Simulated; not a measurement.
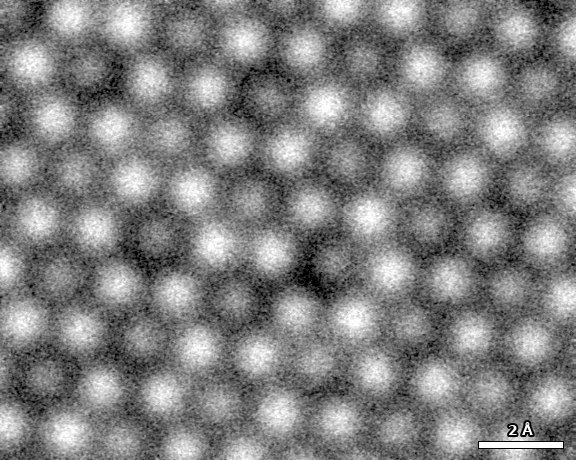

Integrated-DPC-like image of C (P6_3/mmc, No. 194). Simulated as the projected potential of neutral atoms (B = 0.5 Å²) blurred by a 0.72 Å probe, the thin-sample limit of integrated differential phase contrast. The display is stretched by a gamma of 0.65; percentages refer to the linear signal. Shot noise, a slight drift and the speckle of an amorphous layer were added. Atomic positions: coordinates from a relaxation with DFT PBEsol, scalar-relativistic, plane waves, PAW.

```
CELL_PARAMETERS angstrom
2.50911 0.00000 0.00000
-1.25455 2.17295 0.00000
0.00000 0.00000 16.47190
ATOMIC_POSITIONS crystal
C 0.00000 0.00000 0.95330
C 0.66667 0.33333 0.29741
C 0.33333 0.66667 0.79741
C 0.66667 0.33333 0.20259
C 0.33333 0.66667 0.07787
C 0.33333 0.66667 0.32878
C 0.33333 0.66667 0.42213
C 0.66667 0.33333 0.67122
C 0.33333 0.66667 0.70259
C 0.00000 0.00000 0.45330
C 0.00000 0.00000 0.04670
C 0.33333 0.66667 0.17122
C 0.66667 0.33333 0.82878
C 0.00000 0.00000 0.54670
C 0.66667 0.33333 0.57787
C 0.66667 0.33333 0.92213
```

Q: Along which zone axis is the crystal seen: [210], [100], [421] or [001]? (Directions equivalent by symmetry count as one.)

A: [001]. The projected cells are 1.25 × 8.24 Å, 90° for [210]; 2.17 × 16.47 Å, 90° for [100]; 2.30 × 2.30 Å, 114° for [421]; 2.51 × 2.51 Å, 120° for [001], and the image repeats as the [001] one does.

Run time: the PBEsol cell relaxation behind this (16 atoms in its input) took 49 s of wall time on one thread (processor not recorded). The program was a development build.
